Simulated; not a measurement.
A series of calculations on NaCl

### Relaxation

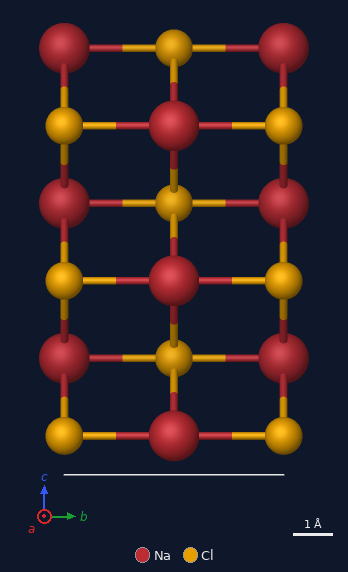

This is the input geometry for a constrained relaxation of a slab of composition NaCl. The picture is a ball-and-stick view of the cell of the calculation, outlined in the plane, without the vacuum (origin shifted), seen along the a axis.

The run prepares the start of a later molecular dynamics calculation, from a guessed geometry. 4 atoms are held fixed.

Computed with DFT PBE, scalar-relativistic, plane waves, PAW.

Input
```yaml
accuracy: low
crystal:
  lattice:
    - [7.957355, 0.0, 0.0]
    - [0.0, 5.6267, 0.0]
    - [0.0, 0.0, 22.946694]
  atoms:
    - { symbol: Na, position: [0.0, 0.0, 0.0435793] }
    - { symbol: Cl, position: [0.25, 0.0, 0.1302732] }
    - { symbol: Na, position: [0.75, 0.5, 0.1302732] }
    - { symbol: Cl, position: [0.5, 0.5, 0.0435793] }
    - { symbol: Na, position: [0.25, 0.5, 0.1302732] }
    - { symbol: Cl, position: [0.0, 0.5, 0.0435793] }
    - { symbol: Na, position: [0.5, 0.0, 0.0435793] }
    - { symbol: Cl, position: [0.75, 0.0, 0.1302732] }
    - { symbol: Na, position: [0.5, 0.0, 0.2169671] }
    - { symbol: Cl, position: [0.75, 0.0, 0.303661] }
    - { symbol: Na, position: [0.25, 0.5, 0.303661] }
    - { symbol: Cl, position: [0.0, 0.5, 0.2169671] }
    - { symbol: Na, position: [0.75, 0.5, 0.303661] }
    - { symbol: Cl, position: [0.5, 0.5, 0.2169671] }
    - { symbol: Na, position: [0.0, 0.0, 0.2169671] }
    - { symbol: Cl, position: [0.25, 0.0, 0.303661] }
    - { symbol: Na, position: [0.0, 0.0, 0.3903549] }
    - { symbol: Cl, position: [0.25, 0.0, 0.4770489] }
    - { symbol: Na, position: [0.75, 0.5, 0.4770489] }
    - { symbol: Cl, position: [0.5, 0.5, 0.3903549] }
    - { symbol: Na, position: [0.25, 0.5, 0.4770489] }
    - { symbol: Cl, position: [0.0, 0.5, 0.3903549] }
    - { symbol: Na, position: [0.5, 0.0, 0.3903549] }
    - { symbol: Cl, position: [0.75, 0.0, 0.4770489] }
basis:
  ecutwfc: 420.0
kpoints:
  mp_grid: { grid: [1, 2, 1] }
hamiltonian:
  xc: pbe
scf:
  occupations: { method: fermi_dirac, width: 0.05 }
  lower_state_search: "off"
relax:
  f_tol: 0.08
  max_steps: 25
  adjacent_minimum: "off"
  constraints: [{ sites: [0, 3, 5, 6] }]
output:
  write_density: true
  write_potential: true
  elf: true
  volumetric_format: npy
```

Run as
```bash
dft run input.yaml --threads 2 --pin off --max-ram 5120MiB --backend cpu --events-out ev --progress --plain --runs-dir out
```

Question: Predict the outcome.

Answer: The largest moves, 0.16 Å, are those of Na17 and Na23. Na17 goes along the normal (+c). By element the largest moves are Na 0.16 Å, Cl 0.12 Å. The lattice vectors keep their values. Near-neighbour distances that change, for instance: Cl20–Na21 2.813 → 2.705 Å, Cl10–Na17 2.813 → 2.900 Å, Cl4–Na5 2.813 → 2.744 Å, Cl2–Na15 2.813 → 2.877 Å. Bond angles that change, for instance: Cl18–Na21–Cl18 180.0° → 171.2°, Na21–Cl18–Na21 180.0° → 171.2°, Na19–Cl20–Na21 90.0° → 94.7°. Over 2 geometry steps the energy falls by 0.115 eV per cell of the calculation. Largest force component left free by the constraints: 0.31 eV/Å at the start, 0.024 eV/Å at the end. Cost: 25 s on 2 threads of Arm Neoverse V2, on a shared host, peak memory 1.4 GiB.

Step by step:

```tsv
step	E − E(0), meV/atom	largest force component, eV/Å
0	0.00	0.3096
1	-3.97	0.1361
2	-4.80	0.0239
```

The end point in the same view:

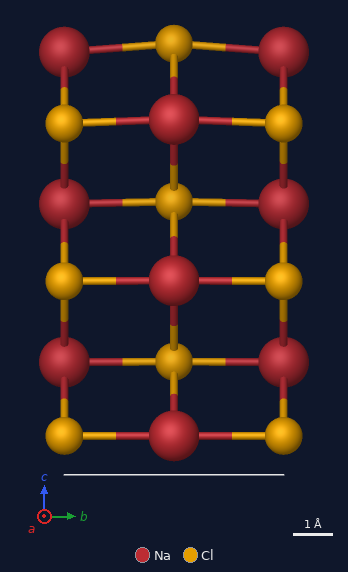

Limits of the set-up: the program's low-accuracy preset was used.

### Dynamics

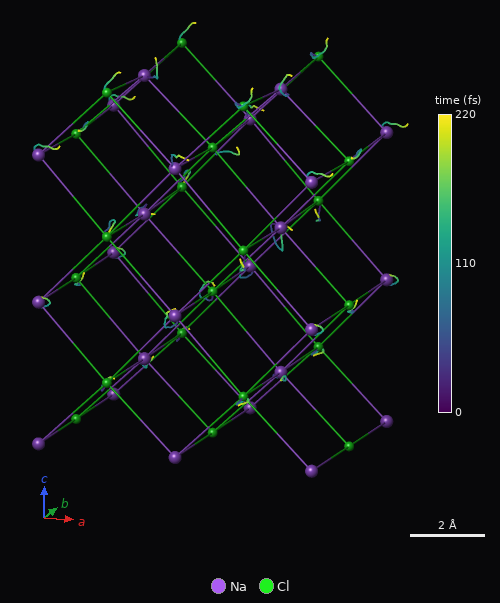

Molecular dynamics of a slab of NaCl(110) (24 atoms in the cell), 220 fs long. Lines trace each atom's path, coloured by time; spheres stand at the starting positions. Fixed atoms have no trace. Seen slightly off an axis in the simulation cell, with the vacuum cut short.

Method: DFT PBE, scalar-relativistic, plane waves, PAW. Set-up: plane-wave cutoff 420 eV; k-point mesh 1 × 2 × 1; Fermi-Dirac smearing 0.05 eV; low-accuracy preset; 4 atoms held fixed; Langevin thermostat (NVT); set temperature 700 K; time step 2 fs; friction 0.01 per fs.

**What do the traces tell about the motion?**

Root-mean-square distances from the starting positions over the second half, with the common drift of all atoms taken out: Cl 0.43 Å, Na 0.38 Å. That is small against the typical shortest distance between atoms in the first frame, about 2.8 Å: the atoms vibrate about their sites and the arrangement holds. Over the second half the temperature averages 654 K (spread ±99 K). The potential energy in the second half lies on average 68.4 meV per atom above the first frame.

Limits of the set-up: the program's low-accuracy preset was used.

The run took 10 min on 2 threads of Arm Neoverse V2, on a shared host, peak memory 1.5 GiB.

### Dynamics

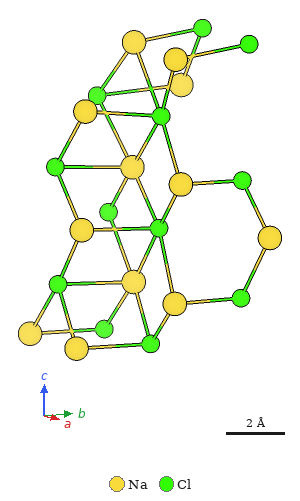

Starting frame of a dynamics run of a slab of NaCl(110) (24 atoms in the cell). It starts from the last geometry of an earlier run, with fresh velocities. Style: ball-and-stick. Shown: the simulation cell, with the vacuum cut short, slightly off an axis. Bonds to atoms that aren't drawn are left out.

These are results of an electronic-structure code, DFT PBE, scalar-relativistic, plane waves, PAW, not measurements.

Input file:
```yaml
accuracy: low
crystal:
  lattice:
    - [7.957355, 0.0, 0.0]
    - [0.0, 5.6267, 0.0]
    - [0.0, 0.0, 22.946694]
  atoms:
    - { symbol: Na, position: [0.0, 0.0, 0.04357927] }
    - { symbol: Cl, position: [0.27222894, 0.01796623, 0.13114437] }
    - { symbol: Na, position: [0.74787068, 0.50705029, 0.11582253] }
    - { symbol: Cl, position: [0.5, 0.5, 0.04357927] }
    - { symbol: Na, position: [0.27478838, 0.52652508, 0.12754169] }
    - { symbol: Cl, position: [0.0, 0.5, 0.04357927] }
    - { symbol: Na, position: [0.5, 0.0, 0.04357927] }
    - { symbol: Cl, position: [0.74192422, -0.04274266, 0.11797971] }
    - { symbol: Na, position: [0.49161922, 0.0405819, 0.22342358] }
    - { symbol: Cl, position: [0.7476599, -0.03671373, 0.29773574] }
    - { symbol: Na, position: [0.28755645, 0.50999276, 0.30349931] }
    - { symbol: Cl, position: [0.02715721, 0.51187127, 0.22314343] }
    - { symbol: Na, position: [0.78397217, 0.52574041, 0.29960482] }
    - { symbol: Cl, position: [0.48996162, 0.56243663, 0.21906045] }
    - { symbol: Na, position: [-0.00758502, -0.00487274, 0.22068524] }
    - { symbol: Cl, position: [0.25348054, 0.01203124, 0.30946175] }
    - { symbol: Na, position: [0.08738202, -0.03523255, 0.41357744] }
    - { symbol: Cl, position: [0.30830574, -0.03060392, 0.51035298] }
    - { symbol: Na, position: [0.79433394, 0.48415395, 0.49124692] }
    - { symbol: Cl, position: [0.58289414, 0.5186901, 0.39493686] }
    - { symbol: Na, position: [0.2848321, 0.52260483, 0.49398096] }
    - { symbol: Cl, position: [0.02763341, 0.43461948, 0.40220227] }
    - { symbol: Na, position: [0.54140449, 0.03403716, 0.40688044] }
    - { symbol: Cl, position: [0.78990433, -0.01809664, 0.50760002] }
basis:
  ecutwfc: 420.0
kpoints:
  mp_grid: { grid: [1, 2, 1] }
hamiltonian:
  xc: pbe
scf:
  occupations: { method: fermi_dirac, width: 0.05 }
  lower_state_search: "off"
md:
  timestep: 2
  n_steps: 170
  ensemble: nvt_langevin
  temperature: 1050.0
  initial_velocities: maxwell_boltzmann
  seed: 208756
  friction: 0.01
  constraints: [{ sites: [0, 3, 5, 6] }]
```

Launched with:
```bash
dft run input.yaml --threads 2 --pin off --max-ram 5120MiB --backend cpu --events-out ev --progress --plain --runs-dir out
```

Q: Predict how the run goes.

A: The mean temperature in the second half is 958 K (standard deviation 157 K). The potential energy in the second half lies on average 41.7 meV per atom above the first frame. Root-mean-square distances from the starting positions over the second half, with the common drift of all atoms taken out: Cl 0.79 Å, Na 0.76 Å. Against the typical shortest distance between atoms in the first frame, about 2.6 Å these are wide excursions, but the first-neighbour bonds of the start all hold: the network flexes, or its layers or units shift against each other, without breaking.

Along the run (each row but the first and the last is the mean over the interval that it begins):

```tsv
time (fs)	potential energy (meV/atom)	T (K)
0.0	0.0	1050
42.0	43.7	889
84.0	28.3	1035
126.0	42.9	866
168.0	51.2	903
210.0	43.2	918
252.0	22.2	1044
294.0	44.6	1023
336.0	82.0	561
```

The paths of the atoms:

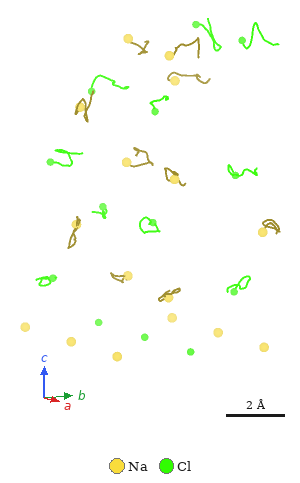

Limits of the set-up: the program's low-accuracy preset was used.

The run took 17 min on 2 threads of Arm Neoverse V2, with other jobs on the host, peak memory 1.5 GiB.
